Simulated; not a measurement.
# Calculations on ZnS and related structures

### Relaxation

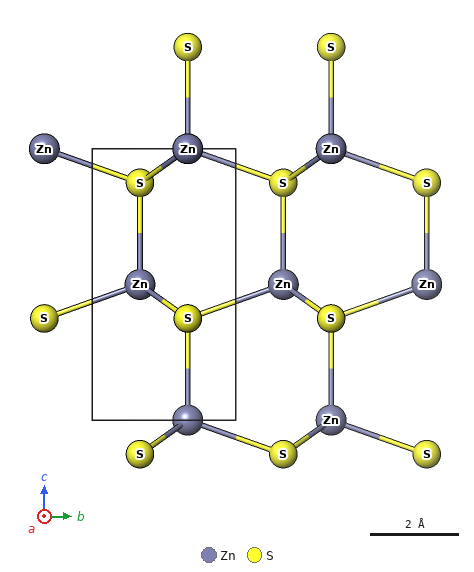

A crystal of ZnS (set up in P6_3mc), before the relaxation. A ball-and-stick model of the cell of the calculation, repeated 1 × 2 × 1 with one cell outlined, seen along the a axis.

Theory: DFT PBE, scalar-relativistic, plane waves, PAW.

Input
```yaml
crystal:
  lattice:
    - [3.8057964671, 0.0, 0.0]
    - [-1.9028982335, 3.2959164221, 0.0]
    - [0.0, 0.0, 6.23798163]
  atoms:
    - { symbol: Zn, position: [0.33333333, 0.66666667, 0.00013968] }
    - { symbol: Zn, position: [0.66666667, 0.33333333, 0.50013968] }
    - { symbol: S, position: [0.33333333, 0.66666667, 0.37486032] }
    - { symbol: S, position: [0.66666667, 0.33333333, 0.87486032] }
basis:
  ecutwfc: 420
kpoints:
  mp_grid: { grid: [12, 12, 6] }
hamiltonian:
  xc: pbe
scf:
  occupations: { method: gaussian, width: 0.02 }
output:
  forces: true
  stress: true
  eigenvalues: true
  write_density: true
  write_potential: true
  elf: true
  volumetric_format: npy
relax:
  adjacent_minimum: "off"
  f_tol: 0.005
  max_steps: 80
  cell: { stress_tol: 0.05 }
```

Launched with:
```bash
dft run input.yaml --threads 4 --pin off --max-ram 10240MiB --backend cpu --events-out ev --progress --plain --runs-dir out
```

What does the optimiser find from here?

The energy falls by 4.4 meV per atom in 2 accepted moves (3 points after the start). Largest force component: 0.011 eV/Å at the start, 0.00097 eV/Å at the end. The pressure goes from 2.33 to 0.05 GPa. At 1 point the geometry stayed and the basis and grid were re-selected for the new cell (energy shift of 0.3 meV per atom at most each time). No atom moves by more than 0.005 Å relative to the cell. The drawn cell changes as follows: a = b 3.806 → 3.844 Å (+1.0 %), c 6.238 → 6.305 Å (+1.1 %); the volume changes by +3.1 %. Some distances before and after: Zn1–S4 2.332 → 2.356 Å, Zn1–S3 2.338 → 2.361 Å. The space group stays P6_3mc (No. 186).

The end point in the same view:

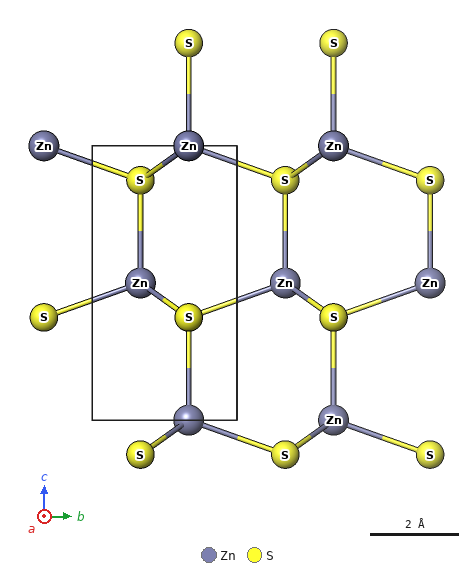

### Relaxation

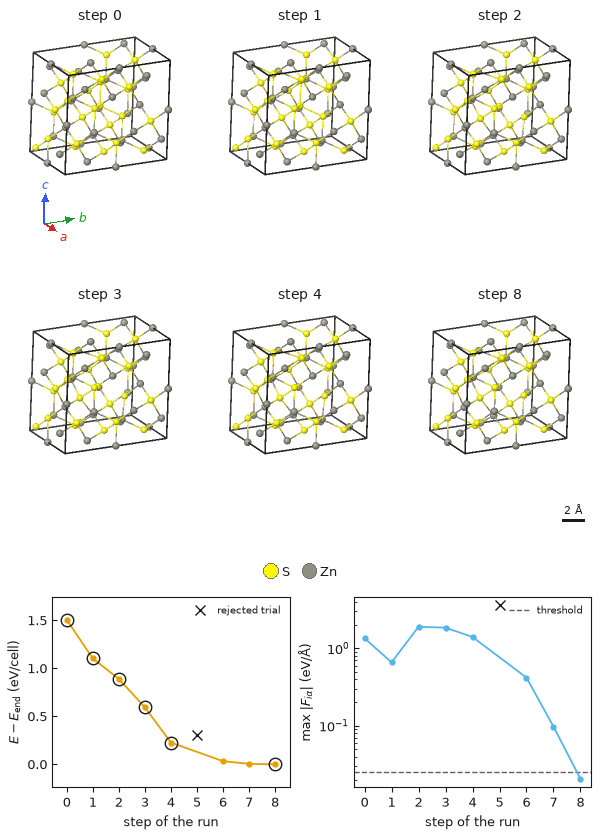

Frames of a relaxation of a defect cell of composition Zn23S25, marked on the history of the run. The picture is a ball-and-stick view of the cell of the calculation (origin shifted), seen slightly off an axis.

Case: S on a Zn site (b), charge +0, atoms relaxed at the host's cell.

All numbers below come from DFT PBE, scalar-relativistic, plane waves, PAW. Settings: plane-wave cutoff 420 eV; k-point mesh 2 × 2 × 2; occupations gaussian; smearing width 0.01 eV; mesh shifted by (0.5, 0.5, 0.5); no spin polarisation; atoms relaxed in a fixed cell; force threshold 0.025 eV/Å; at most 45 steps.

**What happens along the run?**

The largest move is that of an S atom, 0.67 Å along [−1 −1 −1]. By element the largest moves are S 0.67 Å, Zn 0.18 Å. The cell stays as it was. Some distances before and after: S–S 2.356 → 2.815 Å, S–S 2.361 → 2.045 Å, S–Zn 2.356 → 2.437 Å, S–Zn 2.356 → 2.303 Å. Among the angles between lasting bonds that change: S–Zn–S 109.6° → 98.4°, S–S–Zn 109.6° → 102.3°, Zn–S–Zn 109.3° → 115.6°. The energy falls by 1.506 eV per cell of the calculation in 7 accepted moves (8 points after the start). The largest force component goes from 1.4 to 0.021 eV/Å. The line search rejected the trial step at point 5 of the run, counted from 0. Energy changes below include the shifts from bases selected anew. From step 0 to 1: S atoms move most (0.10 Å), energy −0.402 eV per cell of the calculation. From step 1 to 2: an S atom moves most (0.19 Å), energy −0.213 eV per cell of the calculation. From step 2 to 3: an S atom moves most (0.19 Å), energy −0.296 eV per cell of the calculation. From step 3 to 4: an S atom moves most (0.19 Å), energy −0.367 eV per cell of the calculation. From step 4 to 8: an S atom moves most (0.17 Å), energy −0.227 eV per cell of the calculation.

| step | E − E(0), meV/atom | largest force component, eV/Å | note |
| --- | --- | --- | --- |
| 0 | 0.00 | 1.3505 |  |
| 1 | -8.38 | 0.6600 |  |
| 2 | -12.82 | 1.9056 |  |
| 3 | -18.99 | 1.8526 |  |
| 4 | -26.64 | 1.4043 |  |
| 5 | -24.90 | 3.5925 | rejected |
| 6 | -30.68 | 0.4188 |  |
| 7 | -31.26 | 0.0974 |  |
| 8 | -31.37 | 0.0206 |  |

### Defect

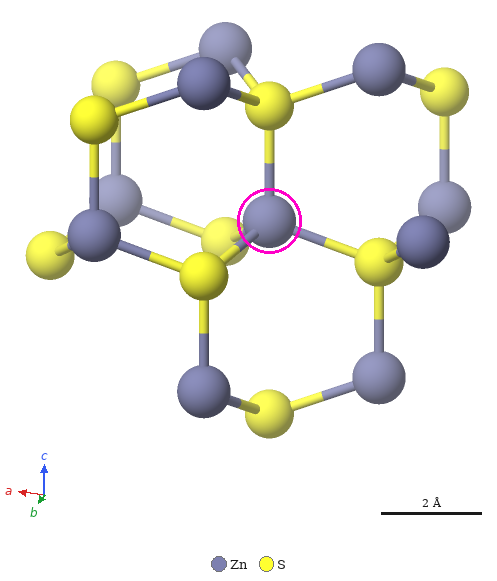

Perfect ZnS. The picture is a ball-and-stick view of the atoms within 5.4 Å of one point, in a slice 5.0 Å thick across the line of sight, seen from a free direction.

All numbers below come from an electronic-structure code, DFT PBE, scalar-relativistic, plane waves, PAW. Set-up: plane-wave cutoff 420 eV; k-point mesh 2 × 2 × 2; occupations gaussian; smearing width 0.01 eV; mesh shifted by (0.5, 0.5, 0.5); no spin polarisation. The cell is small and the k-mesh coarse, so the numbers are rough. The axes drawn are those of the host's conventional cell.

A zinc atom is replaced by sulfur at the ringed place, in charge state 0. The supercell has 48 sites, and the atoms are relaxed at the host's cell.

**How do the neighbours respond?**

In the host the Zn atom has 4 S at 2.36 Å; the S atom ends with 1 S at 2.05 Å. Of the host's atoms, a sulfur atom moves furthest from its site, by 0.37 Å. The S atom itself moves about 0.68 Å from where it was put, the exact value depending on how a shift of the host is counted. Relaxing the atoms from the host's sites lowers the energy by 1.51 eV. At a tolerance of 0.02 Å the relaxed supercell has space group R3.

The relaxed defect, seen from the same direction:

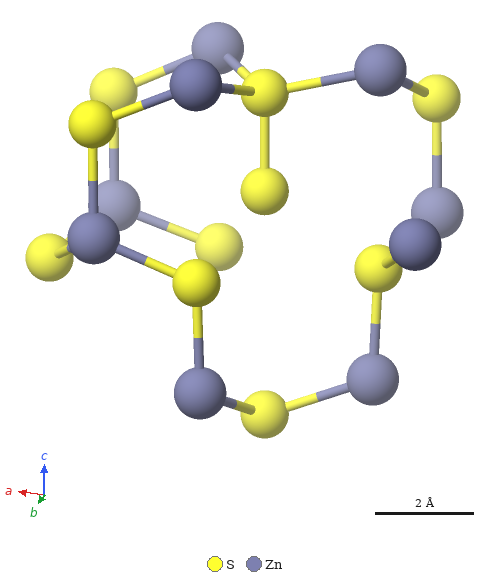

Time and hardware: one of the runs behind this, the PBE single point (48 atoms in its input), needed 40 s of wall time on 4 threads of Arm Neoverse V1, with a peak memory of 2.6 GiB. The machine was shared with other jobs. The program was a development build.
